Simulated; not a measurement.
**Geometry relaxation of TiO₂ (part 1 of 2)**

System: TiO₂ (12 atoms in the cell).
Method: DFT r2SCAN, scalar-relativistic, plane waves, PAW, no spin polarisation.

The structure derives from a Materials Project entry.

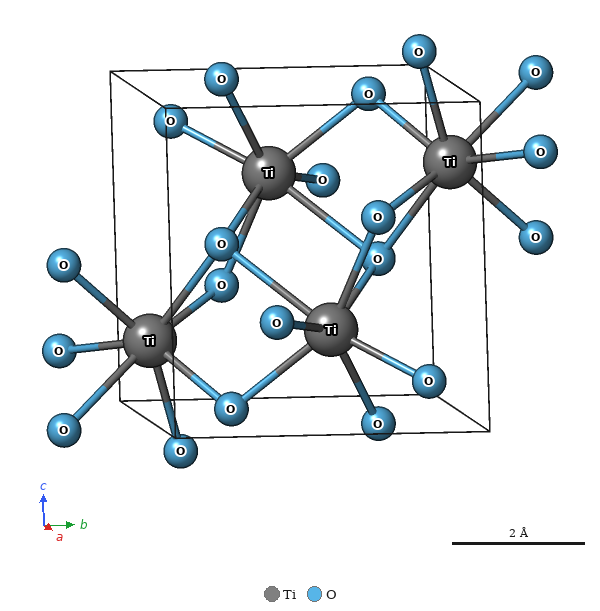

Fig. 1: The input geometry (ball-and-stick view of the cell of the calculation, seen slightly off an axis; bonded neighbours outside the cell are drawn too). An atom can appear more than once, as a periodic image.

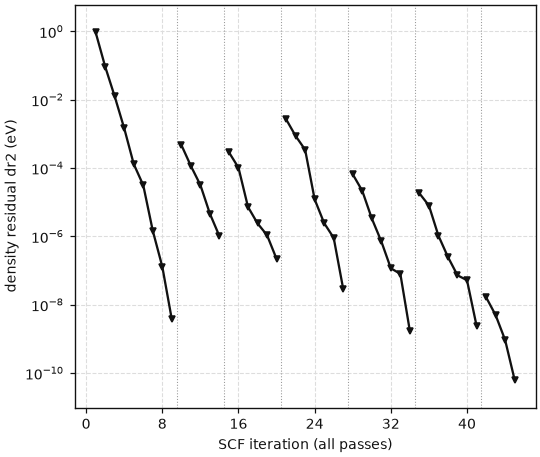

Fig. 2: Convergence of the self-consistent field: density residual dr2 against the SCF iteration. The dotted lines part the SCF passes of the relaxation: geometry steps, rejected trials and re-solves on a re-selected basis. The 7 passes take 4 to 9 iterations each, 45 in all.

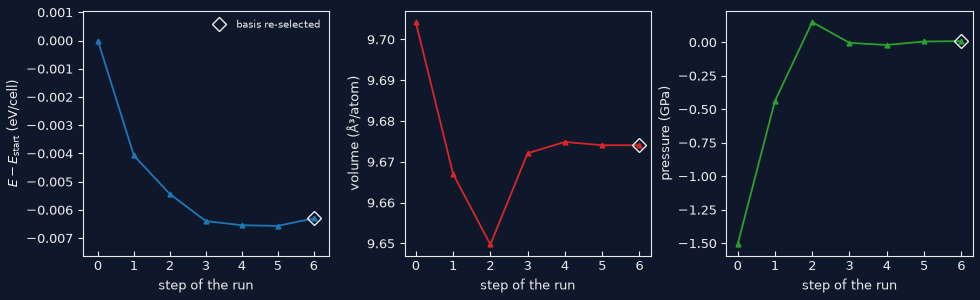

Fig. 3: Progress of the relaxation, step by step (the first geometry is step 0 here and step 1 in the log).

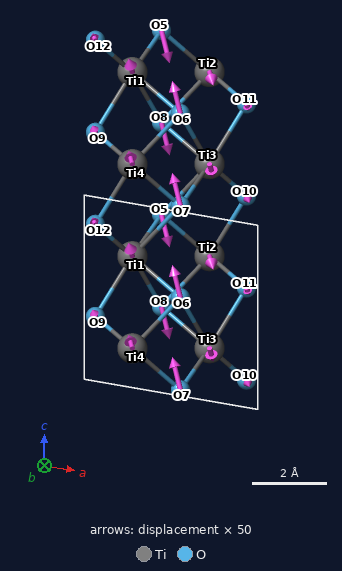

Fig. 4: The starting structure with the displacements as pink arrows, magnified 50 times (ball-and-stick view of the cell of the calculation, repeated 1 × 1 × 2, along the b axis). The largest moves relative to the cell, 0.019 Å, are those of O5, O6, O7 and O8. By element the largest moves are O 0.019 Å, Ti 0.011 Å. The drawn cell changes as follows: a 4.813 → 4.804 Å (−0.2 %), b 4.872 → 4.866 Å (−0.1 %), c stays at 5.041 Å; the volume changes by −0.3 %. Distances before and after: Ti1–O8 2.197 → 2.220 Å, Ti1–O12 1.877 → 1.865 Å, Ti1–O5 2.001 → 1.992 Å. The space group stays P2_1/c (No. 14). After 5 geometry steps the energy has fallen by 6.6 meV per cell of the calculation. Largest force component: 0.086 eV/Å at the start, 0.0024 eV/Å at the end. The pressure goes from −1.51 to 0.01 GPa. A last SCF at the same geometry on a re-selected plane-wave basis shifts the energy by +0.3 meV per cell of the calculation. (Atoms are counted from 1 in the order of the input.)

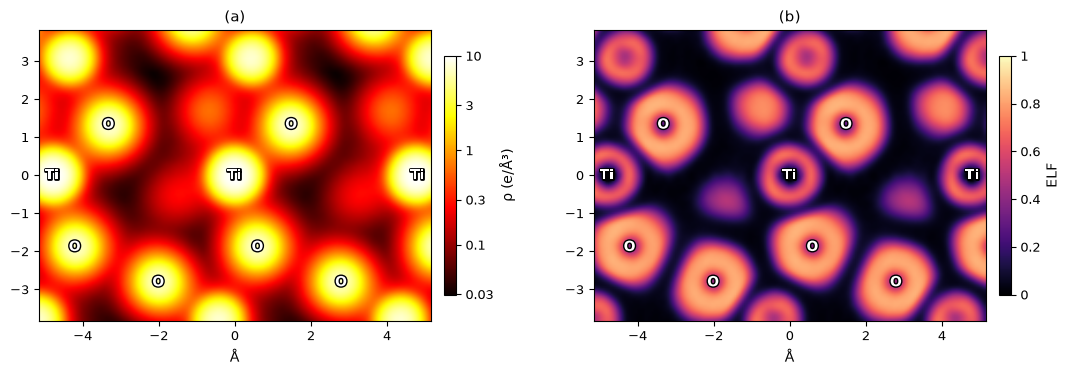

Fig. 5: (a) valence charge density (pseudo); (b) electron localisation function on the (011) plane of the conventional cell. The section cuts through Ti and O sites. Ti–O (1.99 Å): ρ is about 0.67 e/Å³ halfway; the ELF is about 0.25 at the midpoint. Away from the nuclei the density in this plane falls to 0.03 e/Å³ at its lowest. The strong features right at Ti lie inside the PAW spheres (semicore, d or f shells) and say nothing about bonding. The fields are those of the smooth PAW valence density.

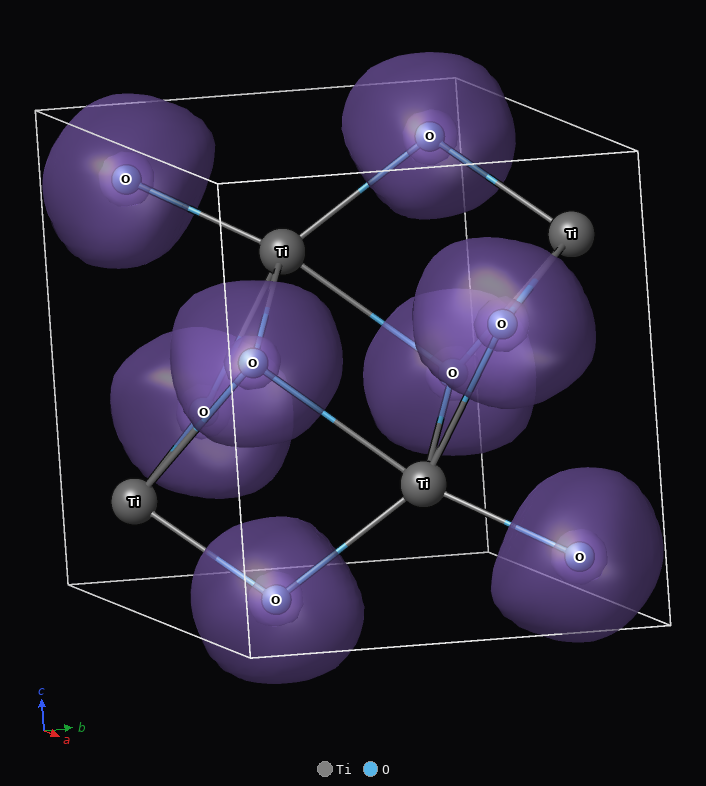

Fig. 6: Isosurface of the ELF at 0.6 (purple), seen slightly off an axis. Only the valence region is drawn (cores and ρ < 0.01 e/Å³ removed). Sticks mark near contacts. The outline is the cell set on symmetry axes. Profiles from the grid: Ti–O (1.86 Å): the ELF is about 0.25 at the midpoint. Ti–O (1.97 Å): the ELF is about 0.20 at the midpoint.

These pictures come from the run below.

Input
```yaml
crystal:
  lattice:
    - [4.8126997814, 0.0, 0.0]
    - [0.0, 4.87188446, 0.0]
    - [-0.8628854487, 0.0, 4.9665942755]
  atoms:
    - { symbol: Ti, position: [0.27743526, 0.44719164, 0.71314827] }
    - { symbol: Ti, position: [0.72256474, 0.94719164, 0.78685173] }
    - { symbol: Ti, position: [0.72256474, 0.55280836, 0.28685173] }
    - { symbol: Ti, position: [0.27743526, 0.05280836, 0.21314827] }
    - { symbol: O, position: [0.44536099, 0.74236826, 0.96677186] }
    - { symbol: O, position: [0.55463901, 0.24236826, 0.53322814] }
    - { symbol: O, position: [0.55463901, 0.25763174, 0.03322814] }
    - { symbol: O, position: [0.44536099, 0.75763174, 0.46677186] }
    - { symbol: O, position: [0.06383822, 0.32303448, 0.35155674] }
    - { symbol: O, position: [0.93616178, 0.82303448, 0.14844326] }
    - { symbol: O, position: [0.93616178, 0.67696552, 0.64844326] }
    - { symbol: O, position: [0.06383822, 0.17696552, 0.85155674] }
basis:
  ecutwfc: 500
kpoints:
  mp_grid: { grid: [6, 6, 6] }
hamiltonian:
  xc: r2scan
scf:
  occupations: { method: gaussian, width: 0.02 }
output:
  forces: true
  stress: true
  eigenvalues: true
  write_density: true
  write_potential: true
  elf: true
  volumetric_format: npy
relax:
  adjacent_minimum: "off"
  f_tol: 0.005
  max_steps: 80
  cell: { stress_tol: 0.05 }
```

Run as:
```bash
dft run input.yaml --threads 2 --pin off --max-ram 5120MiB --backend cpu --events-out ev --progress --plain --runs-dir out
```

The program's output
```
Engine: dft, x86_64-unknown-linux-gnu
Pseudopotentials: kind: paw
Pseudopotential: Ti, paw, valence charge 12, recommended cutoff 500 eV (meta_gga), Ti.paw
Pseudopotential: O, paw, valence charge 6, recommended cutoff 500 eV (meta_gga), O.paw
Functional definition: r2SCAN
  parameter k0 = 0.174
  parameter k1 = 0.065
  parameter a1 = 4.9479
  exchange = r2scan_x(k0 = k0, k1 = k1, a1 = a1)
  correlation = r2scan_c
Crystal: 12 atoms, lattice volume = 116.451 Å³
Basis set: ecut = 500 eV, 2955 PW (Γ), exchange–correlation on 144×144×160 points (64 copies of the dense FFT grid, shifted against one another)
Bands: 60, of which v1, the nominal top of the filled ones, is band 48 counted from 1 (47 counted from 0)
Symmetry: 4 space group operations
Space group: P21/c (ITA 14), of the structure as read, at distance tolerance 4.9e-5 Å
k-points: 80 of 216
Non-local potential: Ti, projectors of the file, l = 0: 3, l = 1: 2, l = 2: 3, l = 3: 1
Non-local potential: O, projectors of the file, l = 0: 2, l = 1: 2, l = 2: 1
PAW form: soft (Blöchl's): semilocal exchange-correlation on the pseudo side does not see the compensation charge
PAW frozen core: Ti, regenerated for the run's functional (the file was generated under x = pbe(κ = 0.804, μ = 0.2195149727645171), c = pbe(β = 0.06672455060314922))
PAW frozen core: O, regenerated for the run's functional (the file was generated under x = pbe(κ = 0.804, μ = 0.2195149727645171), c = pbe(β = 0.06672455060314922))
PAW one-centre angular grid: Ti, 590 points (default); XC on 160 Gauss nodes
PAW one-centre angular grid: O, 302 points (default); XC on 160 Gauss nodes
Initial density: superposition of atomic densities (neutral atoms: chi_scale 0, normalization atom), corrected by the library's trained network
Initial wavefunctions: pseudopotential atomic-orbital guess
Functional: x = r2scan, c = r2scan; τ floored in thin density (d = 2e-4 eV/Å³)
SCF iter   1: F=—  HF=-14584.650744 eV  |F-HF|=—  |Δ(HF+E_count)|=         —  Δρ=2.65e-2  dr2=9.46e-1  dr2_τ=7.74e-1  ethr=1.77e-3  ⟨swp⟩=5.7  Hψ=17943  notcnv=0  defer=3
preconditioner: auto → Resta (q_TF=auto, 2.642 Å⁻¹)  ε∞=7.4  [insulator: Δε(μ)=3.066 eV  Ē_g=10.908 eV  σ=0.020 eV  W_gap=1.00  n_scr=30 (ndim 8)  ℏωp=27.5 eV  f_vac=0.023  D(μ)=0.00/eV (n_scr^D=0)  ε∞_Penn≈7.4]
SCF iter   2: F=—  HF=-14584.837950 eV  |F-HF|=—  |Δ(HF+E_count)|=   1.87e-1  Δρ=1.27e-2  dr2=9.39e-2  dr2_τ=5.18e-2  ethr=9.85e-4  ⟨swp⟩=3.1  Hψ=9849  notcnv=0  defer=484
SCF iter   3: F=—  HF=-14584.828934 eV  |F-HF|=—  |Δ(HF+E_count)|=   9.02e-3  Δρ=4.46e-3  dr2=1.26e-2  dr2_τ=1.25e-3  ethr=9.78e-5  ⟨swp⟩=2.0  Hψ=7187  notcnv=0  defer=484
SCF iter   4: F=—  HF=-14584.830453 eV  |F-HF|=—  |Δ(HF+E_count)|=   1.52e-3  Δρ=1.39e-3  dr2=1.47e-3  dr2_τ=2.69e-4  ethr=1.32e-5  ⟨swp⟩=2.0  Hψ=6705  notcnv=0  defer=484
SCF iter   5: F=—  HF=-14584.830485 eV  |F-HF|=—  |Δ(HF+E_count)|=   3.21e-5  Δρ=3.85e-4  dr2=1.32e-4  dr2_τ=2.28e-5  ethr=1.53e-6  ⟨swp⟩=2.0  Hψ=7200  notcnv=0  defer=484
SCF iter   6: F=—  HF=-14584.830481 eV  |F-HF|=—  |Δ(HF+E_count)|=   4.60e-6  Δρ=1.31e-4  dr2=3.16e-5  dr2_τ=2.29e-6  ethr=1.37e-7  ⟨swp⟩=2.0  Hψ=6860  notcnv=0  defer=484
SCF iter   7: F=—  HF=-14584.830478 eV  |F-HF|=—  |Δ(HF+E_count)|=   2.28e-6  Δρ=3.21e-5  dr2=1.47e-6  dr2_τ=6.59e-8  ethr=3.29e-8  ⟨swp⟩=2.0  Hψ=6500  notcnv=0  defer=484
SCF iter   8: F=—  HF=-14584.830479 eV  |F-HF|=—  |Δ(HF+E_count)|=   2.40e-7  Δρ=9.93e-6  dr2=1.31e-7  dr2_τ=8.05e-9  ethr=1.53e-9  ⟨swp⟩=2.0  Hψ=6610  notcnv=0  defer=484
SCF iter   9: F=-14584.830479 eV  HF=-14584.830479 eV  |F-HF|=4.93e-10  |Δ(HF+E_count)|=  7.00e-10  Δρ=1.73e-6  dr2=3.73e-9  dr2_τ=2.29e-10  ethr=1.04e-10  ⟨swp⟩=13.7  Hψ=30617  notcnv=0
SCF 1 converged in 9 iterations: F = -14584.830479 eV  dr2 = 3.73e-9
  greatest PAW one-centre occupation: 0.999 electrons in one spin orbital (limit 2), on the Ti atom at site 3 (counted from 0), in its partial waves of l = 0
relax step   1: F+E_penalty+E_count = -14584.83047871 eV  Δ(F+E_penalty+E_count) = +0.000e0 eV  max|allowed force component| = 8.583e-2 eV/Å  Δτ_max = 0.0000 Å  P = -1.509 GPa  Ω = 116.451 Å³  (9 SCF iters, dr2 threshold 1.00e-7 eV, accepted)
Crystal: 12 atoms, lattice volume = 116.005 Å³
Basis set: ecut = 500 eV, 2943 PW (Γ), exchange–correlation on 144×144×160 points (64 copies of the dense FFT grid, shifted against one another)
Initial density: handed on by an earlier stage of this run
Initial wavefunctions: those handed on with the density
iter 1 solved again at ethr=5.48e-7 eV; its pass at ethr=3.10e-3 eV (dr2=5.26e-4 eV) is discarded
SCF iter   1: F=—  HF=-14584.833243 eV  |F-HF|=—  |Δ(HF+E_count)|=         —  Δρ=7.28e-4  dr2=4.78e-4  dr2_τ=3.39e-3  ethr=5.48e-7  ⟨swp⟩=2.0  Hψ=22175  notcnv=0
preconditioner: auto → Resta (q_TF=auto, 2.644 Å⁻¹)  ε∞=7.8  [insulator: Δε(μ)=2.671 eV  Ē_g=10.540 eV  σ=0.020 eV  W_gap=1.00  n_scr=30 (ndim 8)  ℏωp=27.6 eV  f_vac=0.024  D(μ)=0.00/eV (n_scr^D=0)  ε∞_Penn≈7.8]
SCF iter   2: F=—  HF=-14584.834563 eV  |F-HF|=—  |Δ(HF+E_count)|=   1.32e-3  Δρ=3.14e-4  dr2=1.16e-4  dr2_τ=1.33e-5  ethr=4.98e-7  ⟨swp⟩=2.0  Hψ=7916  notcnv=0
SCF iter   3: F=—  HF=-14584.834553 eV  |F-HF|=—  |Δ(HF+E_count)|=   1.02e-5  Δρ=1.61e-4  dr2=3.20e-5  dr2_τ=2.66e-6  ethr=1.21e-7  ⟨swp⟩=2.7  Hψ=8334  notcnv=0
SCF iter   4: F=—  HF=-14584.834550 eV  |F-HF|=—  |Δ(HF+E_count)|=   3.04e-6  Δρ=6.24e-5  dr2=4.62e-6  dr2_τ=3.35e-7  ethr=3.34e-8  ⟨swp⟩=2.0  Hψ=7139  notcnv=0
SCF iter   5: F=-14584.834550 eV  HF=-14584.834550 eV  |F-HF|=6.79e-7  |Δ(HF+E_count)|=   1.91e-7  Δρ=2.89e-5  dr2=1.02e-6  dr2_τ=9.74e-8  ethr=1.25e-9  ⟨swp⟩=11.7  Hψ=34906  notcnv=0
SCF 2 converged in 5 iterations: F = -14584.834550 eV  dr2 = 1.02e-6
relax step   2: F+E_penalty+E_count = -14584.83454965 eV  Δ(F+E_penalty+E_count) = -4.071e-3 eV  max|allowed force component| = 5.651e-2 eV/Å  Δτ_max = 0.0024 Å  P = -0.439 GPa  Ω = 116.005 Å³  energy of the carried Pulay correction = +3.430e-4 eV  (5 SCF iters, dr2 threshold 1.20e-6 eV, accepted)
Crystal: 12 atoms, lattice volume = 115.797 Å³
Basis set: ecut = 500 eV, 2939 PW (Γ), exchange–correlation on 144×144×160 points (64 copies of the dense FFT grid, shifted against one another)
iter 1 solved again at ethr=3.14e-7 eV; its pass at ethr=3.10e-3 eV (dr2=3.01e-4 eV) is discarded
SCF iter   1: F=—  HF=-14584.834946 eV  |F-HF|=—  |Δ(HF+E_count)|=         —  Δρ=6.22e-4  dr2=2.91e-4  dr2_τ=4.96e-3  ethr=3.14e-7  ⟨swp⟩=2.8  Hψ=21072  notcnv=0
preconditioner: auto → Resta (q_TF=auto, 2.644 Å⁻¹)  ε∞=7.8  [insulator: Δε(μ)=2.677 eV  Ē_g=10.556 eV  σ=0.020 eV  W_gap=1.00  n_scr=30 (ndim 8)  ℏωp=27.6 eV  f_vac=0.024  D(μ)=0.00/eV (n_scr^D=0)  ε∞_Penn≈7.8]
SCF iter   2: F=—  HF=-14584.835925 eV  |F-HF|=—  |Δ(HF+E_count)|=   9.79e-4  Δρ=3.33e-4  dr2=1.03e-4  dr2_τ=6.27e-6  ethr=3.03e-7  ⟨swp⟩=2.0  Hψ=8414  notcnv=0
SCF iter   3: F=—  HF=-14584.835911 eV  |F-HF|=—  |Δ(HF+E_count)|=   1.44e-5  Δρ=9.46e-5  dr2=7.32e-6  dr2_τ=1.44e-6  ethr=1.07e-7  ⟨swp⟩=2.0  Hψ=6769  notcnv=0
SCF iter   4: F=—  HF=-14584.835913 eV  |F-HF|=—  |Δ(HF+E_count)|=   2.11e-6  Δρ=4.90e-5  dr2=2.42e-6  dr2_τ=2.16e-7  ethr=7.62e-9  ⟨swp⟩=2.0  Hψ=7141  notcnv=0
SCF iter   5: F=—  HF=-14584.835913 eV  |F-HF|=—  |Δ(HF+E_count)|=   4.63e-7  Δρ=3.19e-5  dr2=1.09e-6  dr2_τ=1.27e-7  ethr=2.52e-9  ⟨swp⟩=2.0  Hψ=7096  notcnv=0
SCF iter   6: F=-14584.835913 eV  HF=-14584.835913 eV  |F-HF|=1.48e-7  |Δ(HF+E_count)|=   9.57e-8  Δρ=1.49e-5  dr2=2.20e-7  dr2_τ=1.68e-8  ethr=6.42e-10  ⟨swp⟩=11.2  Hψ=31267  notcnv=0
SCF 3 converged in 6 iterations: F = -14584.835913 eV  dr2 = 2.20e-7
relax step   3: F+E_penalty+E_count = -14584.83591322 eV  Δ(F+E_penalty+E_count) = -1.364e-3 eV  max|allowed force component| = 3.288e-2 eV/Å  Δτ_max = 0.0029 Å  P = +0.151 GPa  Ω = 115.797 Å³  energy of the carried Pulay correction = +5.026e-4 eV  (6 SCF iters, dr2 threshold 6.16e-7 eV, accepted)
Crystal: 12 atoms, lattice volume = 116.065 Å³
Basis set: ecut = 500 eV, 2947 PW (Γ), exchange–correlation on 144×144×160 points (64 copies of the dense FFT grid, shifted against one another)
iter 1 solved again at ethr=2.79e-6 eV; its pass at ethr=3.10e-3 eV (dr2=2.68e-3 eV) is discarded
SCF iter   1: F=—  HF=-14584.828787 eV  |F-HF|=—  |Δ(HF+E_count)|=         —  Δρ=1.97e-3  dr2=2.70e-3  dr2_τ=5.61e-2  ethr=2.79e-6  ⟨swp⟩=2.7  Hψ=20586  notcnv=0  defer=2
preconditioner: auto → Resta (q_TF=auto, 2.643 Å⁻¹)  ε∞=7.8  [insulator: Δε(μ)=2.680 eV  Ē_g=10.551 eV  σ=0.020 eV  W_gap=1.00  n_scr=30 (ndim 8)  ℏωp=27.6 eV  f_vac=0.024  D(μ)=0.00/eV (n_scr^D=0)  ε∞_Penn≈7.8]
SCF iter   2: F=—  HF=-14584.836875 eV  |F-HF|=—  |Δ(HF+E_count)|=   8.09e-3  Δρ=1.11e-3  dr2=8.75e-4  dr2_τ=9.65e-5  ethr=2.79e-6  ⟨swp⟩=2.1  Hψ=9279  notcnv=0  defer=2
SCF iter   3: F=—  HF=-14584.836873 eV  |F-HF|=—  |Δ(HF+E_count)|=   1.53e-6  Δρ=5.92e-4  dr2=3.46e-4  dr2_τ=4.23e-5  ethr=9.11e-7  ⟨swp⟩=2.1  Hψ=6920  notcnv=0
SCF iter   4: F=—  HF=-14584.836861 eV  |F-HF|=—  |Δ(HF+E_count)|=   1.24e-5  Δρ=1.47e-4  dr2=1.22e-5  dr2_τ=2.48e-6  ethr=3.60e-7  ⟨swp⟩=2.0  Hψ=6811  notcnv=0
SCF iter   5: F=—  HF=-14584.836870 eV  |F-HF|=—  |Δ(HF+E_count)|=   9.86e-6  Δρ=7.01e-5  dr2=2.45e-6  dr2_τ=3.59e-7  ethr=1.27e-8  ⟨swp⟩=2.0  Hψ=7145  notcnv=0
SCF iter   6: F=—  HF=-14584.836873 eV  |F-HF|=—  |Δ(HF+E_count)|=   2.21e-6  Δρ=3.03e-5  dr2=9.11e-7  dr2_τ=1.43e-7  ethr=2.55e-9  ⟨swp⟩=2.0  Hψ=7360  notcnv=0
SCF iter   7: F=-14584.836873 eV  HF=-14584.836872 eV  |F-HF|=1.21e-8  |Δ(HF+E_count)|=   1.52e-7  Δρ=6.79e-6  dr2=2.89e-8  dr2_τ=3.30e-9  ethr=1.12e-10  ⟨swp⟩=8.8  Hψ=32170  notcnv=0
SCF 4 converged in 7 iterations: F = -14584.836873 eV  dr2 = 2.89e-8
relax step   4: F+E_penalty+E_count = -14584.83687250 eV  Δ(F+E_penalty+E_count) = -9.593e-4 eV  max|allowed force component| = 2.373e-2 eV/Å  Δτ_max = 0.0133 Å  P = -0.004 GPa  Ω = 116.065 Å³  energy of the carried Pulay correction = +2.961e-4 eV  (7 SCF iters, dr2 threshold 1.08e-7 eV, accepted)
Crystal: 12 atoms, lattice volume = 116.099 Å³
iter 1 solved again at ethr=6.93e-8 eV; its pass at ethr=3.10e-3 eV (dr2=6.65e-5 eV) is discarded
SCF iter   1: F=—  HF=-14584.836636 eV  |F-HF|=—  |Δ(HF+E_count)|=         —  Δρ=3.54e-4  dr2=6.61e-5  dr2_τ=2.46e-3  ethr=6.93e-8  ⟨swp⟩=2.7  Hψ=21034  notcnv=0
preconditioner: auto → Resta (q_TF=auto, 2.643 Å⁻¹)  ε∞=7.8  [insulator: Δε(μ)=2.695 eV  Ē_g=10.558 eV  σ=0.020 eV  W_gap=1.00  n_scr=30 (ndim 8)  ℏωp=27.6 eV  f_vac=0.025  D(μ)=0.00/eV (n_scr^D=0)  ε∞_Penn≈7.8]
SCF iter   2: F=—  HF=-14584.837027 eV  |F-HF|=—  |Δ(HF+E_count)|=   3.91e-4  Δρ=1.92e-4  dr2=2.17e-5  dr2_τ=2.43e-6  ethr=6.88e-8  ⟨swp⟩=2.1  Hψ=8713  notcnv=0  defer=1
SCF iter   3: F=—  HF=-14584.837018 eV  |F-HF|=—  |Δ(HF+E_count)|=   8.82e-6  Δρ=6.60e-5  dr2=3.37e-6  dr2_τ=6.96e-7  ethr=2.26e-8  ⟨swp⟩=2.1  Hψ=6656  notcnv=0
SCF iter   4: F=—  HF=-14584.837019 eV  |F-HF|=—  |Δ(HF+E_count)|=   8.85e-7  Δρ=3.14e-5  dr2=7.18e-7  dr2_τ=1.14e-7  ethr=3.52e-9  ⟨swp⟩=2.0  Hψ=7140  notcnv=0
SCF iter   5: F=—  HF=-14584.837019 eV  |F-HF|=—  |Δ(HF+E_count)|=   1.32e-7  Δρ=1.61e-5  dr2=1.17e-7  dr2_τ=1.87e-8  ethr=7.47e-10  ⟨swp⟩=2.0  Hψ=6628  notcnv=0
SCF iter   6: F=—  HF=-14584.837019 eV  |F-HF|=—  |Δ(HF+E_count)|=   1.42e-7  Δρ=8.94e-6  dr2=8.03e-8  dr2_τ=1.10e-8  ethr=3.67e-11  ⟨swp⟩=10.3  Hψ=30198  notcnv=0
SCF iter   7: F=-14584.837019 eV  HF=-14584.837019 eV  |F-HF|=1.31e-10  |Δ(HF+E_count)|=   1.38e-8  Δρ=1.77e-6  dr2=1.70e-9  dr2_τ=1.59e-10  ethr=3.67e-11  ⟨swp⟩=6.0  Hψ=26900  notcnv=0
SCF 5 converged in 7 iterations: F = -14584.837019 eV  dr2 = 1.70e-9
```

The r2SCAN cell relaxation behind this (12 atoms in its input) took 8.5 min of wall time on 2 threads of AMD EPYC (Zen 3), with a peak memory of 0.98 GiB. The host was shared, and the program was a development build.
